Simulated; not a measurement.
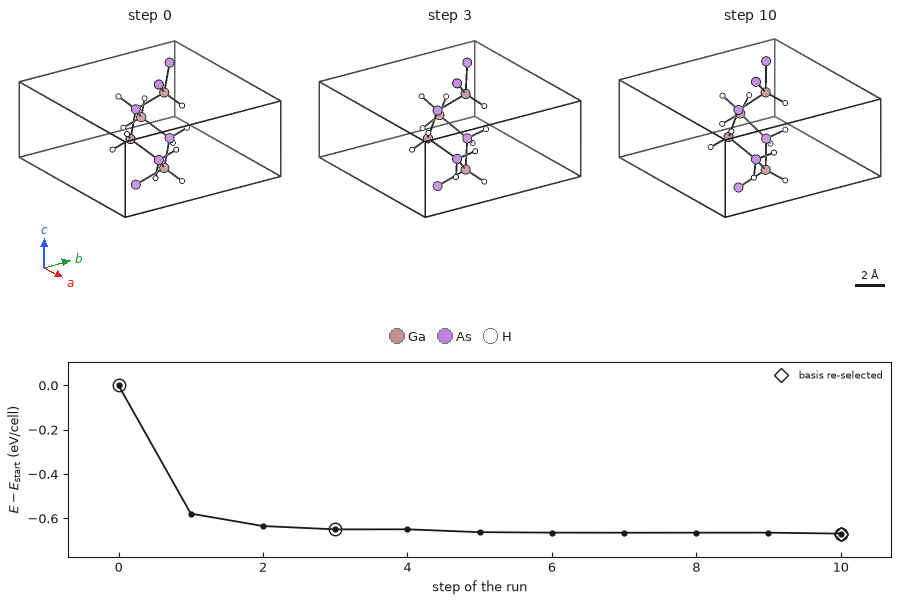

Frames of a relaxation of a wire of composition Ga₃As₃H₁₀, marked on the history of the run. Style: ball-and-stick. Shown: the cell of the calculation, with the vacuum cut short, from a free direction.

Case: wire along [0 0 1], 6 atoms a period, capped with H.

The calculation used an electronic-structure code, DFT PBE, scalar-relativistic, plane waves, PAW. Settings: plane-wave cutoff 420 eV; k-point mesh 1 × 1 × 10; occupations gaussian; smearing width 0.05 eV; no spin polarisation; cell relaxed at fixed a, b, alpha, beta, gamma; force threshold 0.02 eV/Å; at most 45 steps.

Describe the path.

Over 9 accepted moves (10 points after the start) the energy falls by 0.668 eV per cell of the calculation. Largest force component: 1 eV/Å at the start, 0.018 eV/Å at the end. The SCF was repeated once at an unchanged geometry on a basis and grid sized afresh for the cell, which shifted the energy by 4.4 meV per cell of the calculation at most. The largest moves relative to the structure's centre, 0.36 Å, are those of H atoms. Largest moves by element: H 0.36 Å, As 0.26 Å, Ga 0.23 Å. Along the periodic axis the drawn cell goes c 5.745 → 5.898 Å (+2.7 %). Some distances before and after: As–Ga 2.488 → 2.544 Å, As–Ga 2.488 → 2.453 Å, As–Ga 2.488 → 2.505 Å, Ga–H 1.570 → 1.563 Å. Among the angles between lasting bonds that change: Ga–As–Ga 109.5° → 126.1°, H–Ga–H 109.5° → 125.7°, H–As–H 109.5° → 96.5°. Energy changes below include the shifts from bases selected anew. From step 0 to 3: an H atom moves most (0.22 Å), energy −0.649 eV per cell of the calculation. From step 3 to 10: H atoms move most (0.27 Å), energy −19.1 meV per cell of the calculation.

Time and hardware: the PBE cell relaxation behind this (16 atoms in its input) took 3.2 min (wall time) on 4 threads of Intel Xeon Platinum 8259CL (Skylake/Cascade Lake), with a peak memory of 2.3 GiB. Launch command: `dft run input.yaml --threads 4 --pin off --max-ram 9216MiB --backend cpu --events-out ev --progress --plain --runs-dir out`. The host was shared, and the program was a development build.
